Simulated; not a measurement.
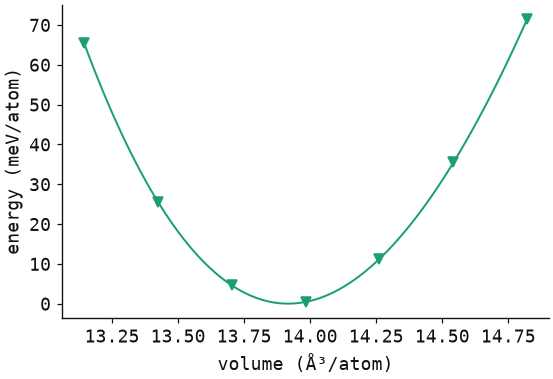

The plot gives the computed energy against volume for Os, space group P6_3/mmc (No. 194).

Cell as given: a = 2.734 Å, b = 2.734 Å, c = 4.320 Å, α = 90.00°, β = 90.00°, γ = 120.00°; 2 atoms.

Calculation: plane-wave DFT, no spin polarisation; energies at scaled volumes of the given cell, shape and fractions fixed, counted from the fit's minimum, third-order Birch-Murnaghan fit. Level: r2SCAN with rVV10.

| setting | value |
| --- | --- |
| k mesh | 11×11×6 |
| occupations | Fermi–Dirac |
| smearing width | 0.05 eV |
| potentials | built-in PAW |
| wave cutoff | 500 eV |
| density cutoff | 2500 eV |

### Give the fitted equation-of-state parameters.

A third-order Birch–Murnaghan fit gives V0 = 13.92 Å³/atom, B0 = 439 GPa and B′ = 4.8.

Limits of the calculation: the atomic fractions, and in a volume scan the shape, are frozen while scaling, which makes layered, chain and framework solids too stiff.

The run behind this (2 atoms in its input) took 20 s (wall time) on 2 threads of Arm Neoverse V2. The host was shared, and the program was a development build.
